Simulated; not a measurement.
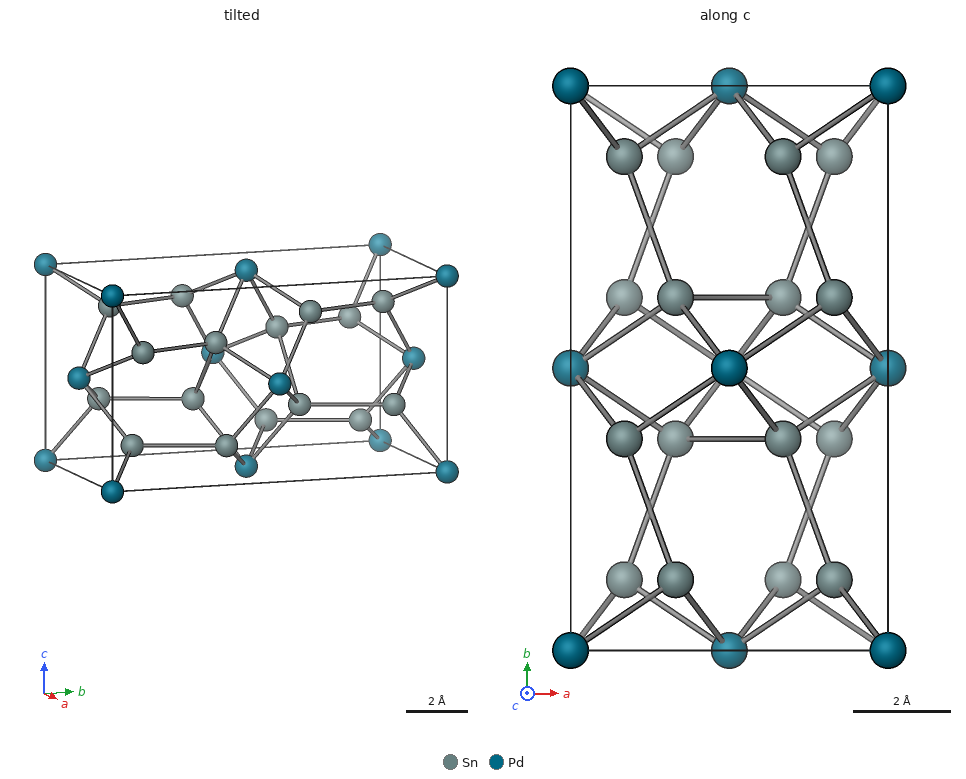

The crystal in a ball-and-stick representation, seen slightly off an axis and along the c axis. One conventional unit cell is framed, with atoms on its boundary repeated.

Sn4Pd, space group Ccce (No. 68), a = 6.556 Å, b = 11.660 Å, c = 6.520 Å, α = 90.00°, β = 90.00°, γ = 90.00°. The model was built from a structure as deposited in the Crystallography Open Database. Earlier steps of the study may have refined or changed the cell and positions. An electronic-structure calculation with the program was run on it.

This one geometry was computed with an electronic-structure code (DFT, plane waves, PAW) at three levels of theory: PBE, LDA and r2SCAN.

> Which level gives the highest pressure at this volume, and what does that say about its equilibrium volume?

Highest: PBE (0.0 GPa), which points to the largest equilibrium volume. Lowest, with the smallest volume: LDA (-5.4 GPa). Levels within 0.5 GPa of each other can't be told apart.

> How does the band gap change with the level of theory?

All levels give a metal.

> Collect the results in a table.

| level | cutoff (eV) | k-mesh of the run's cell | gap (eV) | pressure (GPa) |
| --- | --- | --- | --- | --- |
| PBE | 420 | 6×6×6 | metal | 0.0 |
| LDA | 420 | 6×6×6 | metal | -5.4 |
| r2SCAN | 500 | 6×6×6 | metal | -2.1 |

Gaps are taken on the k-mesh, the band path or extra points of each run.

Wall times with 10 atoms in the input: PBE single point, 3.7 min; LDA single point, 3.8 min; r2SCAN single point, 6 min. They ran on 2 threads of Arm Neoverse V1. Launch command: `dft run input.yaml --threads 2 --pin off --max-ram 5120MiB --backend cpu --events-out ev --progress --plain --runs-dir out`. Each time covers all that its run computed. The hosts were shared, so the times are rough. The program was a development build.
